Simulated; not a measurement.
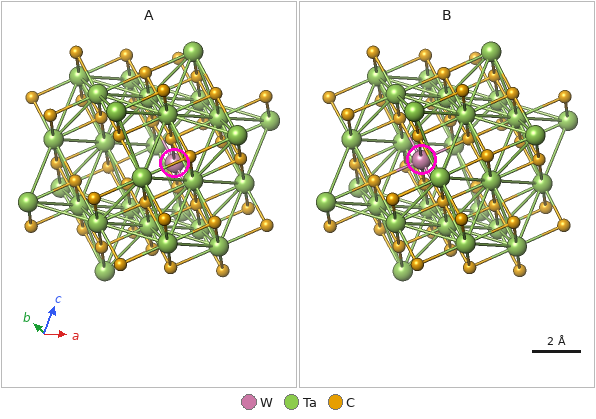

The two relaxed end points of a path for a defect cell of composition Ta$_{6}$WC$_{8}$ (15 atoms in the cell). Style: ball-and-stick. Shown: the atoms within 5.8 Å of the middle of the path, from a free direction. The moving atom is ringed, with any periodic copies. Bonds to atoms that aren't drawn are left out.

All numbers below come from DFT PBEsol, scalar-relativistic, plane waves, PAW.

Input
```yaml
crystal:
  lattice:
    - [-4.4398331133, -4.4398331133, 0.0]
    - [0.0, -4.4398331133, 4.4398331133]
    - [-4.4398331133, 0.0, 4.4398331133]
  atoms:
    - { symbol: W, position: [0.5, 0.5, 0.0] }
    - { symbol: Ta, position: [0.5, 0.0, 0.0] }
    - { symbol: Ta, position: [0.0, 0.0, 0.0] }
    - { symbol: Ta, position: [0.5, 0.5, 0.5] }
    - { symbol: Ta, position: [0.0, 0.5, 0.5] }
    - { symbol: Ta, position: [0.5, 0.0, 0.5] }
    - { symbol: Ta, position: [0.0, 0.0, 0.5] }
    - { symbol: C, position: [0.7450441162, 0.2495753686, 0.2504246314] }
    - { symbol: C, position: [0.2549558838, 0.2495753686, 0.2504246314] }
    - { symbol: C, position: [0.7462405513, 0.7537594487, 0.2537594487] }
    - { symbol: C, position: [0.2513309726, 0.7486690274, 0.2486690274] }
    - { symbol: C, position: [0.7486690274, 0.2513309726, 0.7513309726] }
    - { symbol: C, position: [0.2537594487, 0.2462405513, 0.7462405513] }
    - { symbol: C, position: [0.7450441162, 0.7504246314, 0.7495753686] }
    - { symbol: C, position: [0.2549558838, 0.7504246314, 0.7495753686] }
basis:
  ecutwfc: 420
  xc_grid: 2
kpoints:
  mp_grid: { grid: [5, 5, 5], shift: [0.0, 0.0, 0.0] }
hamiltonian:
  xc: pbesol
scf:
  occupations: { method: gaussian, width: 0.1 }
output:
  forces: true
neb:
  images: 5
  f_tol: 0.05
  max_iterations: 70
  order_check: false
  final_atoms:
    - { symbol: W, position: [0.0, 0.5, 0.0] }
    - { symbol: Ta, position: [0.5, 0.0, 0.0] }
    - { symbol: Ta, position: [0.0, 0.0, 0.0] }
    - { symbol: Ta, position: [0.5, 0.5, 0.5] }
    - { symbol: Ta, position: [0.0, 0.5, 0.5] }
    - { symbol: Ta, position: [0.5, 0.0, 0.5] }
    - { symbol: Ta, position: [0.0, 0.0, 0.5] }
    - { symbol: C, position: [0.7549558804, 0.2495753681, 0.2504246319] }
    - { symbol: C, position: [0.2450441196, 0.2495753681, 0.2504246319] }
    - { symbol: C, position: [0.751330972, 0.748669028, 0.248669028] }
    - { symbol: C, position: [0.2462405689, 0.7537594311, 0.2537594311] }
    - { symbol: C, position: [0.7537594311, 0.2462405689, 0.7462405689] }
    - { symbol: C, position: [0.248669028, 0.251330972, 0.751330972] }
    - { symbol: C, position: [0.7549558804, 0.7504246319, 0.7495753681] }
    - { symbol: C, position: [0.2450441196, 0.7504246319, 0.7495753681] }
```

Run as
```bash
dft run input.yaml --threads 4 --pin off --max-ram 10240MiB --backend cpu --events-out ev --progress --plain --runs-dir out
```

What barrier does the band find between them, and by what path?

Answer. The two ends have the same energy, and the highest point, image 3, lies 6.05 eV above the start. The W atom travels furthest, 3.14 Å from end to end, along −a, on a straight line. At the highest image its nearest neighbour (C) is 1.90 Å away, against 2.20 Å at the start, and the surrounding atoms stand up to 0.32 Å off the mean of their end positions. The band converged in 6 iterations, with a climbing image at the top.

Energies of the converged images:

| image | path (Å) | E (eV) |
| --- | --- | --- |
| 0 | 0.00 | 0.000 |
| 1 | 0.56 | 0.979 |
| 2 | 1.13 | 3.812 |
| 3 | 1.69 | 6.053 |
| 4 | 2.26 | 3.812 |
| 5 | 2.82 | 0.979 |
| 6 | 3.39 | 0.000 |

The geometry at the top of the path:

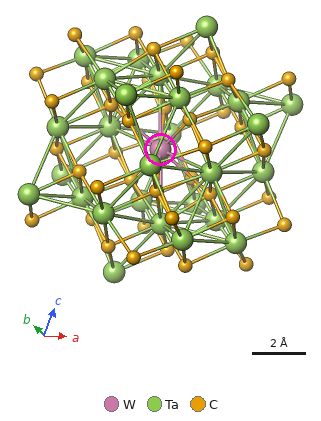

Limits of the set-up: the periodic images lie only 6.3 Å apart, so the values are limited by the cell's size.

The run took 19 min on 4 threads of Arm Neoverse V1, on a shared host, peak memory 3.4 GiB.
